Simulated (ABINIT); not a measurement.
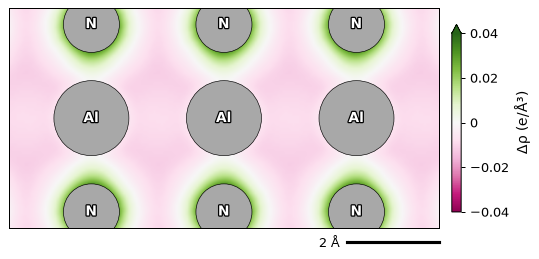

AlN. Difference of the valence pseudo-densities of two functionals at the same geometry, on the (011̄) plane of the calculation cell: BLYP less LDA.

Space group Fm-3m; a cell that goes back to a database of computed crystals (as listed there, or changed since), not necessarily the ambient phase.

Both computed with ABINIT (plane waves, PAW), on the same k-point mesh. Grey discs cover the atomic cores.

> Where does the change of functional move the electrons?

Against LDA, BLYP gives less density around Al (−0.006 e/Å³ on average at 1.0 Å from the nucleus), more density around N (+0.013 e/Å³ on average at 0.8 Å from the nucleus), less density in the space between the atoms (−0.008 e/Å³ on average) and a change of +0.005 e/Å³ at the midpoint of Al–N.

Wall time of the runs with 2 atoms in the input: LDA band structure, 33 s; BLYP band structure, 38 s. They ran on one thread of Arm Neoverse V1. The times give a sense of scale, and aren't a controlled comparison. The hosts were shared with other jobs.
